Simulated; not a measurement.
System: Ce3Al.

```
Al Ce
1.0
     6.99179    0.00000    0.00000
    -3.49590    6.05508    0.00000
     0.00000    0.00000    5.41137
Al Ce
2 6
Direct
  0.33330 0.66670 0.25000
  0.66660 0.33330 0.75000
  0.82380 0.64760 0.25000
  0.17620 0.82380 0.75000
  0.35240 0.17620 0.25000
  0.17620 0.35240 0.75000
  0.82380 0.17620 0.25000
  0.64760 0.82380 0.75000
```

Space group P6₃/mmc (the run itself found Ama2); not relaxed (largest force 0.3 eV/Å); computed pressure about −4 GPa in this cell; computed without spin polarisation; no Hubbard U on the f states and no spin–orbit coupling.

Level of theory: DFT, PAW plane waves, PBE.

Question: What will maps of the electron localisation function show?

Answer: Ce–Al (3.31 Å): the ELF peaks at about 0.70 in the valence shell of Al, 1.1 Å from its nucleus, and drops to about 0.15 between the two atoms.

Question: Does the calculation give a band gap?

Answer: It is metallic or semimetallic at this level of theory: no gap opens.

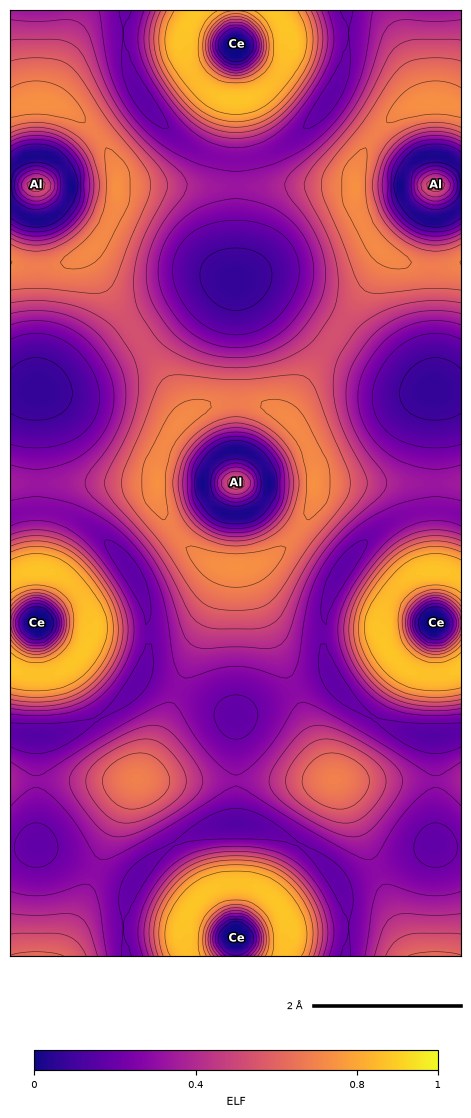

Computed electron localisation function on the (110) plane of the conventional cell. 

Run time: the run behind this (8 atoms in its input) needed 81 s of wall time on one thread (processor not recorded). The program was a development build.
